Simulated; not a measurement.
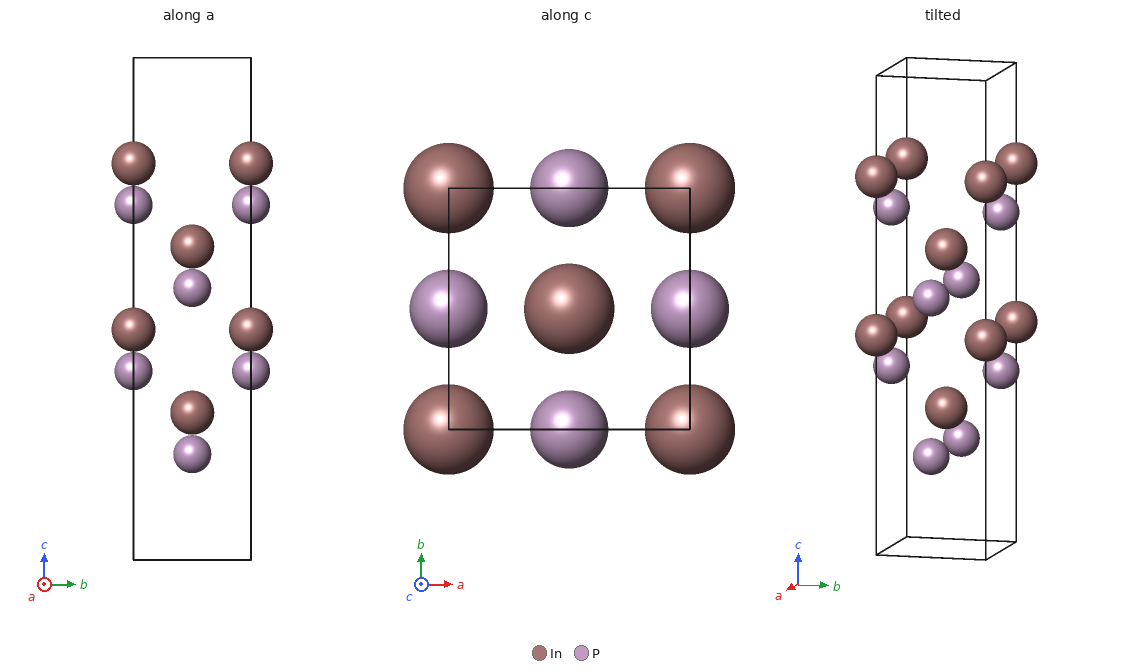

Crystal structure, spheres-only style, seen along the a axis, along the c axis and slightly off an axis. Atoms at the boundary of the simulation cell (the box) are drawn once for each face, edge or corner they touch.

Describe the crystal.

- Its composition is InP.
- Counting shared atoms by their share gives 4 In, 4 P, or 8 atoms.

The initial geometry was a structure as deposited in the Crystallography Open Database. The crystal was then opened or pressed together across a cut. A calculation with the program used it as input.

At this level of theory the run's own cell isn't at rest (forces up to 0.8 eV/Å), so its distances can differ from those at equilibrium, the more so the softer the solid.

Run time: the PBE single point behind this (8 atoms in its input) took 20 s of wall time on 2 threads of Arm Neoverse V2, with a peak memory of 0.65 GiB. The host was shared, and the program was a development build.
